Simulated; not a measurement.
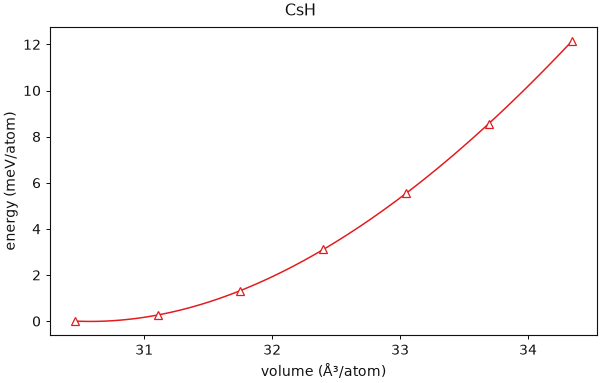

The picture above shows the energy against volume for CsH, space group Fm-3m (No. 225).

The given structure:
```xyz
2
Lattice="0.0000 3.1880 3.1880 3.1880 0.0000 3.1880 3.1880 3.1880 0.0000" Properties=species:S:1:pos:R:3 pbc="T T T"
Cs    0.0000    0.0000    0.0000
H     3.1880    3.1880    3.1880
```

Computed with an electronic-structure code: plane-wave DFT, no spin polarisation; energies at scaled volumes of the given cell, shape and fractions fixed, counted from the fit's minimum, third-order Birch-Murnaghan fit. Level: PBEsol.

- k mesh: 7×7×7
- occupations: Fermi–Dirac
- smearing width: 0.05 eV
- potentials: built-in PAW
- wave cutoff: 420 eV
- density cutoff: 1680 eV

This calculation gives: equilibrium volume 30.58 Å³/atom and bulk modulus 10.1 GPa.

Now the level changes from PBEsol to r2SCAN. The second calculation uses wave cutoff 500.0 eV. What happens?

The equilibrium volume rises from 30.58 to 32.45 Å³/atom (+6.1 %) and the bulk modulus falls from 10.1 to 9.7 GPa (−4.0 %).

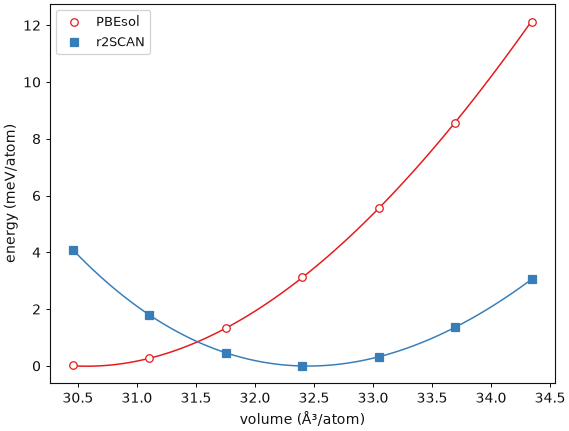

The two results together.

V0 and the bulk modulus come from third-order Birch–Murnaghan fits.

Wall times with 2 atoms in the input: PBEsol single point (7 runs), 0.62 to 0.81 s each; r2SCAN single point (7 runs), 1.7 to 2 s each; PBEsol equation of state, 4.9 s; r2SCAN equation of state, 13 s. They ran on 2 threads of Arm Neoverse V2. Each time covers all that its run computed. The hosts were shared, and the program was a development build.
